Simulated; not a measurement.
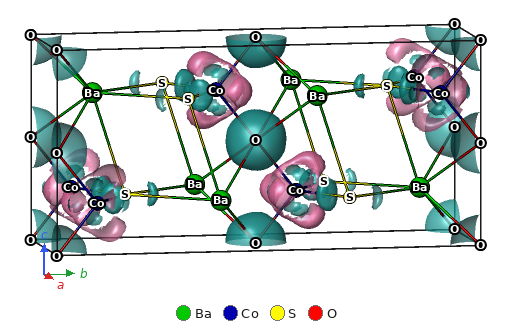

BaCoSO. Deformation density (self-consistent density less superposed neutral spherical atoms): teal surfaces at +0.06 and pink ones at −0.06 e/Å³, in the conventional cell seen slightly off an axis (the regions close to the nuclei are left out). Cores are masked to 1.0 Å (Ba), 0.8 Å (Co), 0.7 Å (S) and 0.6 Å (O).

Space group Cmcm; spin-polarised. Net moment 6.0 μB in the 8-atom cell of the calculation; other magnetic orders weren't tried. Effective Hubbard U: 3.3 eV on Co d. Another magnetic order may lie lower. The cell comes from a database of computed structures, not from a measurement.

Method: DFT PBE+U, scalar-relativistic, plane waves, PAW.

Core electrons are frozen (PAW), so the fields are smoothed inside the atomic spheres.

Read the map: where is density gained and where lost?

Co–O (1.97 Å): Δρ is about zero at the midpoint (close to a masked core, so read it with care). Co–S (2.37 Å): Δρ is +0.06 e/Å³ at the midpoint, with a peak of 0.09 e/Å³ 1.0 Å from S: bond charge of a polar bond. Ba–O (2.93 Å): Δρ is about zero at the midpoint, so little or no bond charge builds up halfway. Ba–S (3.24 Å): Δρ is +0.009 e/Å³ at the midpoint, so little or no bond charge builds up halfway. Over the whole cell, outside the masked cores, the largest gain lies at the edge of the masked core of O, and the largest loss lies at the edge of the masked core of Co. The rearranged charge, half the integral of |Δρ|, is about 0.26 e an atom. Bader charges: Ba +1.48, Co +1.02, S −1.19 and O −1.31 e.

Does the calculation give a gap?

It is gapped, with a Kohn–Sham gap of 1.2 eV on the k-point mesh.

The SCF state may not be the lowest one: other magnetic or orbital orders weren't excluded.

Cost of the run: 3.7 min on 2 threads of Arm Neoverse V2, on a shared host, peak memory 2.6 GiB.
